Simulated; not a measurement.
Crystal: ScCd, the end point of a relaxation with DFT PBE, scalar-relativistic, plane waves, PAW.

```
Sc Cd
1.0
     3.54295    0.00000    0.00000
     0.00000    3.54295    0.00000
     0.00000    0.00000    3.54295
Sc Cd
1 1
Direct
  0.50000 0.50000 0.50000
  0.00000 0.00000 0.00000
```

What does its first Brillouin zone look like, and which path through it is standard?

Answer. It has a simple cubic lattice (cP; extended symbol cP2). The zone is a cube: 6 faces (6 with 4 edges), 12 edges, 8 vertices. Path: Γ–X–M–Γ–R–X | R–M.

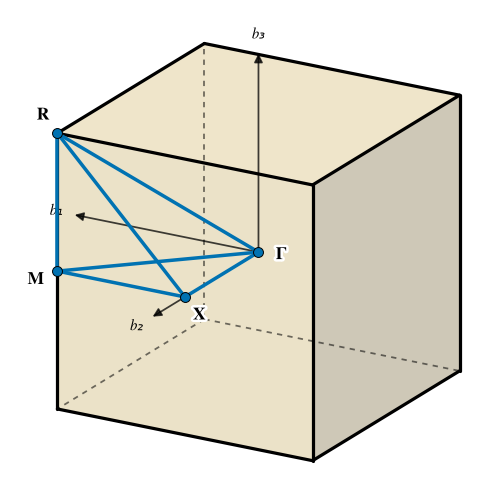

Labels and path follow the convention of Hinuma et al. (2017), as computed by seekpath; the arrows show the directions of the reciprocal primitive vectors b₁, b₂, b₃, in which coordinates are given; lengths include the factor 2π.

| point | k₁ | k₂ | k₃ | length of k (1/Å) |
| --- | --- | --- | --- | --- |
| Γ | 0 | 0 | 0 | 0.000 |
| R | 1/2 | 1/2 | 1/2 | 1.536 |
| M | 1/2 | 1/2 | 0 | 1.254 |
| X | 0 | 1/2 | 0 | 0.887 |

Timing: a run of the PBE cell relaxation behind this (2 atoms in its input) took 3.8 s (wall time) on 4 threads of AMD EPYC 7R43 (Zen 3), with a peak memory of 0.43 GiB. The host was shared, so the time is rough. The program was a development build.
